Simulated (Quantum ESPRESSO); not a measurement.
## Single-point calculation of Ti₃AlN

System: Ti₃AlN (Pm-3m, 5 atoms in the cell).
Method: Kohn-Sham DFT of a periodic cell, PBE, SSSP 1.3 efficiency PBE, no spin polarisation (Quantum ESPRESSO 7.5).

The structure derives from a Materials Project entry. The volume is scaled by 0.94.

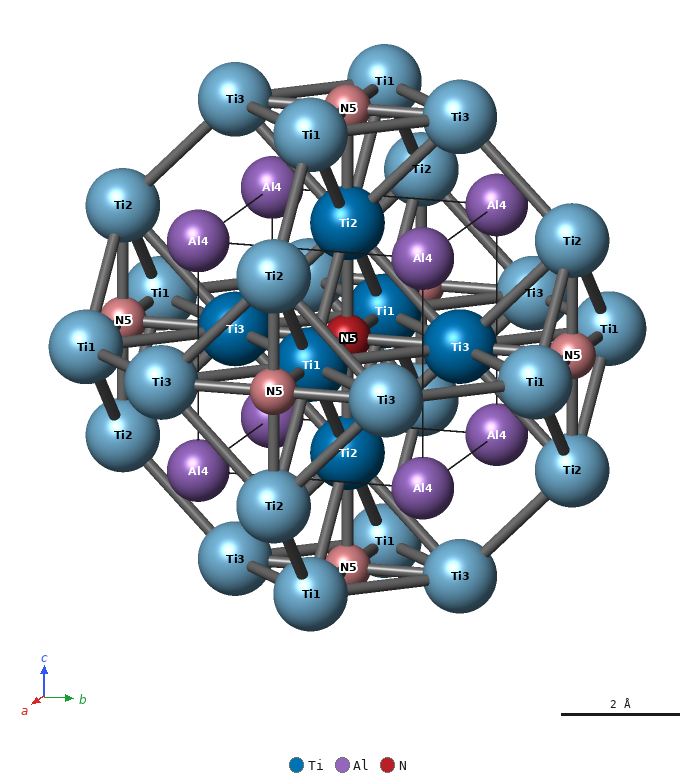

**Figure 1.** The structure as given in the input (ball-and-stick view of the cell of the calculation, seen at an oblique angle; neighbours outside the cell are drawn fainter; atoms are numbered from 1 in the order of the input).

**The input**
```
&CONTROL
  calculation = 'scf'
  prefix = 'pwscf'
  outdir = './tmp'
  pseudo_dir = './pseudo'
  tprnfor = .true.
  tstress = .true.
  disk_io = 'nowf'
/
&SYSTEM
  ibrav = 0
  nat = 5
  ntyp = 3
  ecutwfc = 60
  ecutrho = 480
  nbnd = 31
  occupations = 'smearing'
  smearing = 'fd'
  degauss = 0.00367493
/
&ELECTRONS
  conv_thr = 1d-09
  electron_maxstep = 120
  mixing_beta = 0.5
/
ATOMIC_SPECIES
Ti    47.8670 ti_pbe_v1.4.uspp.F.UPF
Al    26.9815 Al.pbe-n-kjpaw_psl.1.0.0.UPF
N     14.0070 N.pbe-n-radius_5.UPF
CELL_PARAMETERS angstrom
   4.0329644210    0.0000000000    0.0000000000
   0.0000000000    4.0329644210    0.0000000000
   0.0000000000    0.0000000000    4.0329644210
ATOMIC_POSITIONS crystal
Ti     0.0000000000    0.5000000000    0.5000000000
Ti     0.5000000000    0.5000000000    0.0000000000
Ti     0.5000000000    0.0000000000    0.5000000000
Al     0.0000000000    0.0000000000    0.0000000000
N      0.5000000000    0.5000000000    0.5000000000
K_POINTS automatic
7 7 7 0 0 0
```

Machine: 1 thread of Arm Neoverse V1, 24 GiB of memory available, shared host.

Run as:
```bash
OMP_NUM_THREADS=1 pw.x -in pw.in > pw.out
```

**Output**
```
This program is part of the open-source Quantum ESPRESSO suite
     for quantum simulation of materials; please cite
         "P. Giannozzi et al., J. Phys.:Condens. Matter 21 395502 (2009);
         "P. Giannozzi et al., J. Phys.:Condens. Matter 29 465901 (2017);
         "P. Giannozzi et al., J. Chem. Phys. 152 154105 (2020);
          URL
     in publications or presentations arising from this work. More details at

     file Al.pbe-n-kjpaw_psl.1.0.0.UPF: wavefunction(s)  3S 3P renormalized
     Message from routine setup:
     using ibrav=0 with symmetry is DISCOURAGED, use correct ibrav instead

     G-vector sticks info
     --------------------
     sticks:   dense  smooth     PW     G-vecs:    dense   smooth      PW
     Sum        2225    1109    325                78805    27825    4385

     Using Slab Decomposition

     bravais-lattice index     =            0
     lattice parameter (alat)  =       7.6212  a.u.
     unit-cell volume          =     442.6595 (a.u.)^3
     number of atoms/cell      =            5
     number of atomic types    =            3
     number of electrons       =        44.00
     number of Kohn-Sham states=           31
     kinetic-energy cutoff     =      60.0000  Ry
     charge density cutoff     =     480.0000  Ry
     scf convergence threshold =      1.0E-09
     mixing beta               =       0.5000
     number of iterations used =            8  plain     mixing
     Exchange-correlation= PBE
                           (   1   4   3   4   0   0   0)

     celldm(1)=   7.621198  celldm(2)=   0.000000  celldm(3)=   0.000000
     celldm(4)=   0.000000  celldm(5)=   0.000000  celldm(6)=   0.000000

     crystal axes: (cart. coord. in units of alat)
               a(1) = (   1.000000   0.000000   0.000000 )
               a(2) = (   0.000000   1.000000   0.000000 )
               a(3) = (   0.000000   0.000000   1.000000 )

     reciprocal axes: (cart. coord. in units 2 pi/alat)
               b(1) = (  1.000000  0.000000  0.000000 )
               b(2) = (  0.000000  1.000000  0.000000 )
               b(3) = (  0.000000  0.000000  1.000000 )

     PseudoPot. # 1 for Ti read from file:
     ti_pbe_v1.4.uspp.F.UPF
     Pseudo is Ultrasoft + core correction, Zval = 12.0
     Generated by new atomic code, or converted to UPF format
     Using radial grid of  851 points,  6 beta functions with:
                l(1) =   0
                l(2) =   0
                l(3) =   1
                l(4) =   1
                l(5) =   2
                l(6) =   2
     Q(r) pseudized with  6 coefficients,  rinner =    1.000   1.000   1.000
                                                       1.000   1.000

     PseudoPot. # 2 for Al read from file:
     Al.pbe-n-kjpaw_psl.1.0.0.UPF
     Pseudo is Projector augmented-wave + core cor, Zval =  3.0
     Generated using "atomic" code by A. Dal Corso  v.5.1
     Shape of augmentation charge: PSQ
     Using radial grid of 1135 points,  6 beta functions with:
                l(1) =   0
                l(2) =   0
                l(3) =   1
                l(4) =   1
                l(5) =   2
                l(6) =   2
     Q(r) pseudized with 0 coefficients

     PseudoPot. # 3 for N  read from file:
     N.pbe-n-radius_5.UPF
     Pseudo is Ultrasoft + core correction, Zval =  5.0
     Generated using "atomic" code by A. Dal Corso  v.5.1
     Using radial grid of 1085 points,  4 beta functions with:
                l(1) =   0
                l(2) =   0
                l(3) =   1
                l(4) =   1
     Q(r) pseudized with 0 coefficients

     atomic species   valence    mass     pseudopotential
     Ti               12.00    47.86700     Ti( 1.00)
     Al                3.00    26.98150     Al( 1.00)
     N                 5.00    14.00700     N ( 1.00)

     48 Sym. Ops., with inversion, found

   Cartesian axes

     site n.     atom                  positions (alat units)
         1        Ti     tau(   1) = (   0.0000000   0.5000000   0.5000000  )
         2        Ti     tau(   2) = (   0.5000000   0.5000000   0.0000000  )
         3        Ti     tau(   3) = (   0.5000000   0.0000000   0.5000000  )
         4        Al     tau(   4) = (   0.0000000   0.0000000   0.0000000  )
         5        N      tau(   5) = (   0.5000000   0.5000000   0.5000000  )

     number of k points=    20  Fermi-Dirac smearing, width (Ry)=  0.0037
                       cart. coord. in units 2pi/alat
        k(    1) = (   0.0000000   0.0000000   0.0000000), wk =   0.0058309
        k(    2) = (   0.0000000   0.0000000   0.1428571), wk =   0.0349854
        k(    3) = (   0.0000000   0.0000000   0.2857143), wk =   0.0349854
        k(    4) = (   0.0000000   0.0000000   0.4285714), wk =   0.0349854
        k(    5) = (   0.0000000   0.1428571   0.1428571), wk =   0.0699708
        k(    6) = (   0.0000000   0.1428571   0.2857143), wk =   0.1399417
        k(    7) = (   0.0000000   0.1428571   0.4285714), wk =   0.1399417
        k(    8) = (   0.0000000   0.2857143   0.2857143), wk =   0.0699708
        k(    9) = (   0.0000000   0.2857143   0.4285714), wk =   0.1399417
        k(   10) = (   0.0000000   0.4285714   0.4285714), wk =   0.0699708
        k(   11) = (   0.1428571   0.1428571   0.1428571), wk =   0.0466472
        k(   12) = (   0.1428571   0.1428571   0.2857143), wk =   0.1399417
        k(   13) = (   0.1428571   0.1428571   0.4285714), wk =   0.1399417
        k(   14) = (   0.1428571   0.2857143   0.2857143), wk =   0.1399417
        k(   15) = (   0.1428571   0.2857143   0.4285714), wk =   0.2798834
        k(   16) = (   0.1428571   0.4285714   0.4285714), wk =   0.1399417
        k(   17) = (   0.2857143   0.2857143   0.2857143), wk =   0.0466472
        k(   18) = (   0.2857143   0.2857143   0.4285714), wk =   0.1399417
        k(   19) = (   0.2857143   0.4285714   0.4285714), wk =   0.1399417
        k(   20) = (   0.4285714   0.4285714   0.4285714), wk =   0.0466472

     Dense  grid:    78805 G-vectors     FFT dimensions: (  54,  54,  54)

     Smooth grid:    27825 G-vectors     FFT dimensions: (  40,  40,  40)

     Check: negative core charge=   -0.000007

     Initial potential from superposition of free atoms

     starting charge      40.9976, renormalised to      44.0000

     negative rho (up, down):  3.924E-03 0.000E+00
     Starting wfcs are   38 randomized atomic wfcs

     Self-consistent Calculation

     iteration #  1     ecut=    60.00 Ry     beta= 0.50
     Davidson diagonalization with overlap
     ethr =  1.00E-02,  avg # of iterations =  3.2

     negative rho (up, down):  4.750E-03 0.000E+00

     total energy              =    -417.18865991 Ry
     estimated scf accuracy    <       1.62848859 Ry

     iteration #  2     ecut=    60.00 Ry     beta= 0.50
     Davidson diagonalization with overlap
     ethr =  3.70E-03,  avg # of iterations =  3.4

     negative rho (up, down):  2.956E-03 0.000E+00

     total energy              =    -417.64930468 Ry
     estimated scf accuracy    <       0.70075016 Ry

     iteration #  3     ecut=    60.00 Ry     beta= 0.50
     Davidson diagonalization with overlap
     ethr =  1.59E-03,  avg # of iterations =  2.5

     negative rho (up, down):  2.297E-03 0.000E+00

     total energy              =    -417.77727464 Ry
     estimated scf accuracy    <       0.02126156 Ry

     iteration #  4     ecut=    60.00 Ry     beta= 0.50
     Davidson diagonalization with overlap
     ethr =  4.83E-05,  avg # of iterations =  4.6

     negative rho (up, down):  1.729E-03 0.000E+00

     total energy              =    -417.78419636 Ry
     estimated scf accuracy    <       0.00421256 Ry

     iteration #  5     ecut=    60.00 Ry     beta= 0.50
     Davidson diagonalization with overlap
     ethr =  9.57E-06,  avg # of iterations =  5.0

     negative rho (up, down):  1.614E-03 0.000E+00

     total energy              =    -417.78506580 Ry
     estimated scf accuracy    <       0.00011791 Ry

     iteration #  6     ecut=    60.00 Ry     beta= 0.50
     Davidson diagonalization with overlap
     ethr =  2.68E-07,  avg # of iterations =  5.4

     negative rho (up, down):  1.524E-03 0.000E+00

     total energy              =    -417.78511676 Ry
     estimated scf accuracy    <       0.00001561 Ry

     iteration #  7     ecut=    60.00 Ry     beta= 0.50
     Davidson diagonalization with overlap
     ethr =  3.55E-08,  avg # of iterations =  2.2

     negative rho (up, down):  1.521E-03 0.000E+00

     total energy              =    -417.78511731 Ry
     estimated scf accuracy    <       0.00000250 Ry

     iteration #  8     ecut=    60.00 Ry     beta= 0.50
     Davidson diagonalization with overlap
     ethr =  5.69E-09,  avg # of iterations =  3.5

     negative rho (up, down):  1.521E-03 0.000E+00

     total energy              =    -417.78511802 Ry
     estimated scf accuracy    <       0.00000037 Ry

     iteration #  9     ecut=    60.00 Ry     beta= 0.50
     Davidson diagonalization with overlap
     ethr =  8.51E-10,  avg # of iterations =  3.0

     negative rho (up, down):  1.521E-03 0.000E+00

     total energy              =    -417.78511804 Ry
     estimated scf accuracy    <       0.00000005 Ry

     iteration # 10     ecut=    60.00 Ry     beta= 0.50
     Davidson diagonalization with overlap
     ethr =  1.17E-10,  avg # of iterations =  5.2

     negative rho (up, down):  1.521E-03 0.000E+00

     total energy              =    -417.78511805 Ry
     estimated scf accuracy    <          1.8E-09 Ry

     iteration # 11     ecut=    60.00 Ry     beta= 0.50
     Davidson diagonalization with overlap
     ethr =  4.18E-12,  avg # of iterations =  4.0

     negative rho (up, down):  1.521E-03 0.000E+00

     End of self-consistent calculation

          k = 0.0000 0.0000 0.0000 (  3431 PWs)   bands (ev):

   -42.7862 -42.6153 -42.6153 -19.3402 -19.3402 -19.3402 -18.9312 -18.9312
   -18.9312 -18.7511 -18.7511 -18.7511  -2.4018   6.3965  10.3326  10.3326
    10.3326  11.9334  11.9334  12.2125  12.2125  12.2125  15.5110  15.5110
    15.5110  15.8816  15.8816  15.8816  16.3971  16.3971  17.5411

          k = 0.0000 0.0000 0.1429 (  3483 PWs)   bands (ev):

   -42.7788 -42.6228 -42.6152 -19.3239 -19.3239 -19.3175 -18.9367 -18.9367
   -18.9335 -18.7871 -18.7626 -18.7626  -2.2777   6.5515   9.8201  10.1947
    10.1947  11.7804  12.1247  12.2827  12.2827  12.2924  15.1385  15.1951
    15.1951  15.3758  16.4055  16.5337  16.5337  17.2243  17.3545

          k = 0.0000 0.0000 0.2857 (  3483 PWs)   bands (ev):

   -42.7585 -42.6429 -42.6150 -19.2819 -19.2819 -19.2508 -18.9551 -18.9551
   -18.9388 -18.8832 -18.7876 -18.7876  -1.9805   6.9094   8.9769   9.9424
     9.9424  11.0567  12.3282  12.3282  12.4993  12.6372  14.7173  15.0473
    15.2346  15.2346  16.3904  16.8629  16.9430  16.9430  17.9965

          k = 0.0000 0.0000 0.4286 (  3490 PWs)   bands (ev):

   -42.7344 -42.6669 -42.6148 -19.2399 -19.2399 -19.1482 -19.0092 -18.9800
   -18.9800 -18.9430 -18.8059 -18.8059  -1.7198   7.0584   8.8599   9.7756
     9.7756  10.0354  12.2947  12.2947  12.7084  13.2031  14.7105  14.7429
    15.5519  15.5519  16.0822  16.5843  16.6860  16.6860  17.8852

          k = 0.0000 0.1429 0.1429 (  3493 PWs)   bands (ev):

   -42.7716 -42.6259 -42.6191 -19.3475 -19.3072 -19.2602 -18.9670 -18.9411
   -18.9142 -18.8357 -18.7755 -18.7513  -2.1541   6.7028   9.6031   9.8200
    10.0625  11.8327  11.9310  12.2669  12.4607  12.4727  14.8353  14.9076
    15.2206  15.6396  16.0633  16.7631  17.0211  17.1197  17.7475

          k = 0.0000 0.1429 0.2857 (  3484 PWs)   bands (ev):

   -42.7521 -42.6437 -42.6204 -19.3369 -19.2642 -19.1793 -19.0187 -18.9566
   -18.9162 -18.8914 -18.8044 -18.7664  -1.8575   7.0457   8.8457   9.5276
     9.8177  11.1581  12.0373  12.2883  12.7374  12.8510  14.6358  14.7875
    15.1787  15.6670  16.1033  16.6894  16.9743  17.3076  17.5555

          k = 0.0000 0.1429 0.4286 (  3480 PWs)   bands (ev):

   -42.7286 -42.6669 -42.6204 -19.3043 -19.2205 -19.1124 -19.0658 -18.9798
   -18.9798 -18.8793 -18.8261 -18.7935  -1.5968   7.1429   8.7567   9.2691
     9.6547  10.2898  12.0937  12.2714  12.9482  13.3584  14.5269  14.6760
    15.5545  15.7790  15.7949  16.4694  16.6953  17.2388  17.6216

          k = 0.0000 0.2857 0.2857 (  3475 PWs)   bands (ev):

   -42.7346 -42.6497 -42.6314 -19.3750 -19.2175 -19.1096 -19.0973 -18.9634
   -18.9460 -18.8563 -18.8457 -18.7505  -1.5613   7.3554   8.3539   8.9890
     9.5830  11.2939  11.4838  12.2537  13.1640  13.2497  14.3511  14.7073
    15.3443  15.9620  15.9978  16.2264  17.0593  17.0797  17.6128

          k = 0.0000 0.2857 0.4286 (  3478 PWs)   bands (ev):

   -42.7127 -42.6668 -42.6358 -19.3844 -19.1773 -19.1669 -19.0334 -18.9831
   -18.9796 -18.8811 -18.8127 -18.7644  -1.2995   7.3364   8.1693   8.8039
     9.4249  10.7219  11.6088  12.2209  13.4785  13.7409  14.2577  14.5137
    15.3967  15.9032  16.0826  16.1085  16.6445  17.1646  17.6749

          k = 0.0000 0.4286 0.4286 (  3472 PWs)   bands (ev):

   -42.6911 -42.6687 -42.6550 -19.4312 -19.2258 -19.0993 -19.0072 -18.9920
   -18.9811 -18.9481 -18.7667 -18.7486  -1.0353   7.4646   7.5289   8.7469
     9.2691  11.1083  11.2069  12.1762  13.9451  14.1287  14.1647  14.4063
    15.1847  15.5879  15.9405  16.2609  16.3702  17.0170  17.8663

          k = 0.1429 0.1429 0.1429 (  3482 PWs)   bands (ev):

   -42.7647 -42.6258 -42.6258 -19.3801 -19.2458 -19.2458 -18.9674 -18.9674
   -18.8975 -18.8926 -18.7586 -18.7586  -2.0309   6.8495   9.5087   9.5087
     9.7861  11.9205  11.9205  12.0255  12.6314  12.6314  14.5605  15.1508
    15.1508  15.7920  15.7920  16.5863  16.8407  17.7272  17.8288

          k = 0.1429 0.1429 0.2857 (  3490 PWs)   bands (ev):

   -42.7461 -42.6443 -42.6256 -19.3918 -19.2064 -19.1620 -19.0133 -19.0072
   -18.9383 -18.8784 -18.7768 -18.7707  -1.7349   7.1734   8.7383   9.3154
     9.4948  11.2499  11.9936  12.1254  12.9101  13.0030  14.5519  14.8499
    15.2528  15.7244  15.8562  16.4164  16.8886  17.5532  17.9219

          k = 0.1429 0.1429 0.4286 (  3464 PWs)   bands (ev):

   -42.7234 -42.6668 -42.6254 -19.3799 -19.1565 -19.1223 -19.0637 -19.0602
   -18.9147 -18.8649 -18.8131 -18.7942  -1.4740   7.2092   8.6772   9.1763
     9.1824  10.4878  11.9778  12.2387  13.1511  13.4817  14.4874  14.6736
    15.3130  15.7396  15.9147  16.2539  16.8625  17.2611  17.9503

          k = 0.1429 0.2857 0.2857 (  3487 PWs)   bands (ev):

   -42.7296 -42.6496 -42.6362 -19.4451 -19.1664 -19.1143 -19.0900 -19.0025
   -18.9570 -18.8455 -18.7960 -18.7520  -1.4391   7.4529   8.2896   8.8157
     9.2130  11.3164  11.6001  12.1514  13.2970  13.3359  14.4654  14.7587
    15.2481  15.8008  15.9205  15.9255  17.0686  17.3390  17.8832

          k = 0.1429 0.2857 0.4286 (  3453 PWs)   bands (ev):

   -42.7089 -42.6668 -42.6393 -19.4689 -19.1808 -19.1039 -19.0904 -19.0344
   -18.9037 -18.8315 -18.8093 -18.7652  -1.1769   7.3503   8.1228   8.7156
     8.9934  10.8812  11.6341  12.2238  13.6147  13.7985  14.3619  14.5382
    15.0478  15.7115  15.9270  16.1088  16.9339  17.3468  17.9379

          k = 0.1429 0.4286 0.4286 (  3475 PWs)   bands (ev):

   -42.6892 -42.6686 -42.6566 -19.5206 -19.2256 -19.0960 -19.0956 -18.9921
   -18.8937 -18.8643 -18.7664 -18.7484  -0.9120   7.4284   7.4746   8.6904
     8.8470  11.2342  11.3542  12.2187  14.0396  14.1338  14.2727  14.4101
    14.8357  15.2599  15.9658  16.2359  16.7236  17.3926  17.8868

          k = 0.2857 0.2857 0.2857 (  3461 PWs)   bands (ev):

   -42.7160 -42.6493 -42.6493 -19.5344 -19.1465 -19.1465 -19.1286 -18.9469
   -18.9469 -18.8211 -18.7576 -18.7576  -1.1429   7.6520   8.1497   8.1497
     8.8202  11.2933  11.9197  11.9197  13.5944  13.5944  14.5702  14.8173
    14.8173  15.4652  15.9056  15.9056  17.3413  17.6252  17.8033

          k = 0.2857 0.2857 0.4286 (  3470 PWs)   bands (ev):

   -42.6983 -42.6667 -42.6491 -19.5851 -19.1869 -19.1686 -19.1379 -18.9407
   -18.8436 -18.7970 -18.7717 -18.7683  -0.8786   7.3608   8.0065   8.0424
     8.6601  11.2367  11.7168  12.2375  13.9021  13.9823  14.4215  14.5381
    14.5739  15.2061  15.9923  16.1181  17.3614  17.4270  17.9421

          k = 0.2857 0.4286 0.4286 (  3458 PWs)   bands (ev):

   -42.6839 -42.6683 -42.6613 -19.6541 -19.2246 -19.1766 -19.1762 -18.8643
   -18.8152 -18.7847 -18.7652 -18.7483  -0.6108   7.3411   7.3544   7.9447
     8.5990  11.5862  11.7802  12.3043  14.1197  14.1524  14.3075  14.3818
    14.4128  14.8427  16.0283  16.1502  17.2281  17.6568  17.6875

          k = 0.4286 0.4286 0.4286 (  3460 PWs)   bands (ev):

   -42.6766 -42.6681 -42.6681 -19.7352 -19.2256 -19.2219 -19.2219 -18.7756
   -18.7756 -18.7591 -18.7495 -18.7495  -0.3385   7.2604   7.2604   7.2707
     8.5243  12.0462  12.3111  12.3111  13.9341  13.9341  14.0620  14.4210
    14.4210  14.5811  16.0801  16.0801  17.5220  17.5220  17.5597

     the Fermi energy is    14.1797 ev

!    total energy              =    -417.78511805 Ry
     estimated scf accuracy    <          7.0E-11 Ry
     smearing contrib. (-TS)   =      -0.00243812 Ry
     internal energy E=F+TS    =    -417.78267993 Ry

     The total energy is F=E-TS. E is the sum of the following terms:
     one-electron contribution =    -151.76872237 Ry
     hartree contribution      =      95.09718308 Ry
     xc contribution           =     -62.68658393 Ry
     ewald contribution        =    -263.72461767 Ry
     one-center paw contrib.   =     -34.69993904 Ry

     convergence has been achieved in  11 iterations

     negative rho (up, down):  1.521E-03 0.000E+00

     Forces acting on atoms (cartesian axes, Ry/au):

     atom    1 type  1   force =     0.00000000    0.00000000    0.00000000
     atom    2 type  1   force =     0.00000000    0.00000000    0.00000000
     atom    3 type  1   force =     0.00000000    0.00000000    0.00000000
     atom    4 type  2   force =     0.00000000    0.00000000    0.00000000
     atom    5 type  3   force =     0.00000000    0.00000000    0.00000000

     Total force =     0.000000     Total SCF correction =     0.000000

     Computing stress (Cartesian axis) and pressure

     negative rho (up, down):  1.521E-03 0.000E+00
          total   stress  (Ry/bohr**3)                   (kbar)     P=      127.30
   0.00086534   0.00000000   0.00000000          127.30        0.00        0.00
   0.00000000   0.00086534   0.00000000            0.00      127.30        0.00
   0.00000000   0.00000000   0.00086534            0.00        0.00      127.30

=------------------------------------------------------------------------------=
   JOB DONE.
=------------------------------------------------------------------------------=
```

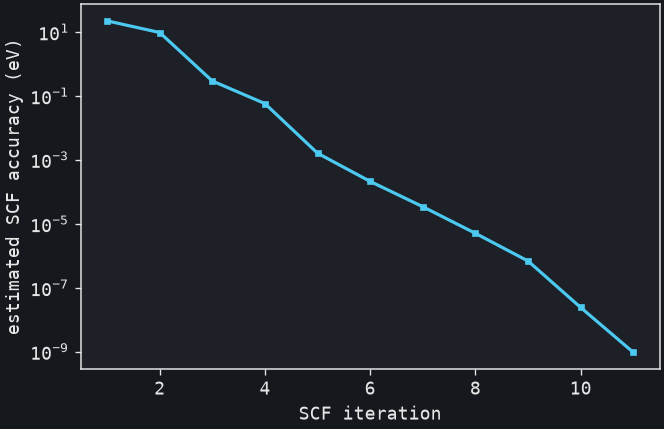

**Figure 2.** Convergence of the self-consistent field: estimated SCF accuracy against the iteration. The field takes 11 iterations in all.

**Key numbers**

```json
{"quantity": "outcome", "value": "converged"}
{"quantity": "space group (tolerance 0.01 Å)", "value": "Pm-3m (221)"}
{"quantity": "electrons treated", "value": "44"}
{"quantity": "free energy", "value": "−5684.2561 eV"}
{"quantity": "Fermi energy", "value": "14.180 eV"}
{"quantity": "gap on the k-point mesh", "value": "none (metallic)"}
{"quantity": "pressure", "value": "12.73 GPa"}
{"quantity": "largest force (length of the vector)", "value": "under 0.001 eV/Å"}
{"quantity": "wall time", "value": "63 s"}
{"quantity": "peak memory", "value": "0.34 GiB"}
```

Notes on the run: negative rho. The cell is under a pressure of 12.7 GPa at this level, so it is not at its equilibrium volume.
